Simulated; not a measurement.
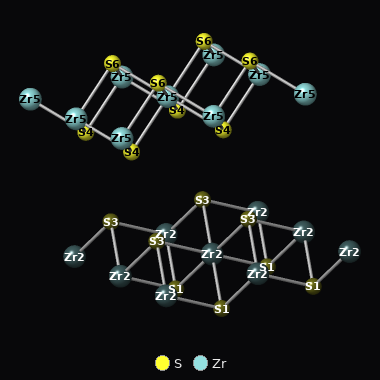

The system is a bilayer of two ZrS₂ sheets (1T type), the upper one turned by 180 degrees about the normal (6 atoms in the cell); the picture shows the structure at the first grid point; the lower layer is drawn fainter. 
- The upper layer of a bilayer is slid over the lower one; relaxed at each slide: nothing; the origin of the map has S4 above S3; the distance between the facing planes is held at 3.84 Å.
- Places are given modulo a cell vector. The map is drawn in real space over the plane of the slide.
- The scan uses a 6 × 6 grid; 7 points were computed and 29 follow by symmetry.
- Energies: mJ/m², counted from the lowest grid point.
- At a held distance the lowest stacking need not be the one that binds best once the distance relaxes.
- Method: DFT PBE+D3(BJ), scalar-relativistic, plane waves, PAW. Settings: cutoff 420 eV, k-mesh 9×9×1, gaussian smearing 0.05 eV, no spin polarisation.

Its coordinates:

```xyz
6
Lattice="3.6488 0.0000 0.0000 -1.8244 3.1600 0.0000 0.0000 0.0000 23.3343" Properties=species:S:1:pos:R:3 pbc="T T T"
S     1.8244    1.0533    4.5000
Zr    0.0000    0.0000    5.9586
S     0.0000    2.1067    7.4172
S     0.0000    2.1067   11.2572
Zr    1.8244    3.1600   12.7157
S     1.8244    1.0533   14.1743
```

Range: slide of the upper layer along the first cell vector from 0.000 to 0.833; slide of the upper layer along the second cell vector from 0.000 to 0.833.

What landscape does the calculation give?

The lowest grid point is at (2/6, 4/6) of the cell vectors; the map holds 2 wells of about this depth. No other kind of well shows on this grid. The highest grid point, (0/6, 0/6) of the cell vectors, lies 7.11 mJ/m² above the lowest. On the interpolated surface the easiest way out of the lowest well to a well of about the same depth near (4/6, 2/6) of the cell vectors passes a barrier of about 0.88 mJ/m². Facing atoms of the upper layer at the lowest point: S above S of a deeper plane, the Zr behind them above S; at the highest: S above S, the Zr behind them above Zr.

| second ↓, first → | 0/6 | 1/6 | 2/6 | 3/6 | 4/6 | 5/6 |
| --- | --- | --- | --- | --- | --- | --- |
| 5/6 | 5.68 | 3.33 | 0.86 | 0.86 | 3.33 | 5.68 |
| 4/6 | 2.54 | 0.86 | 0.00 | 0.86 | 2.54 | 3.33 |
| 3/6 | 0.88 | 0.86 | 0.86 | 0.88 | 0.86 | 0.86 |
| 2/6 | 2.54 | 3.33 | 2.54 | 0.86 | 0.00 | 0.86 |
| 1/6 | 5.68 | 5.68 | 3.33 | 0.86 | 0.86 | 3.33 |
| 0/6 | 7.11 | 5.68 | 2.54 | 0.88 | 2.54 | 5.68 |

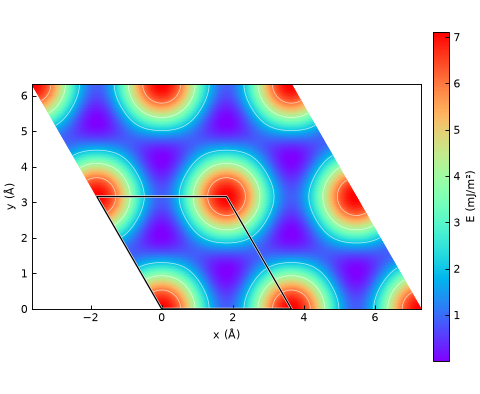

Drawn: a smooth colour map with a few white contour lines, the outline of one cell of the 2 × 2 shown. Between grid points the surface is interpolated.

Each point was launched as `dft run input.yaml --threads 1 --pin off --max-ram 3072MiB --backend cpu --events-out ev --progress --plain --runs-dir out`. Time for the 7 points that were run: 2.1 min on 1 thread of Intel(R) Xeon(R) Platinum 8488C (Sapphire Rapids) (shared host).

PAW datasets: the set soft_1.
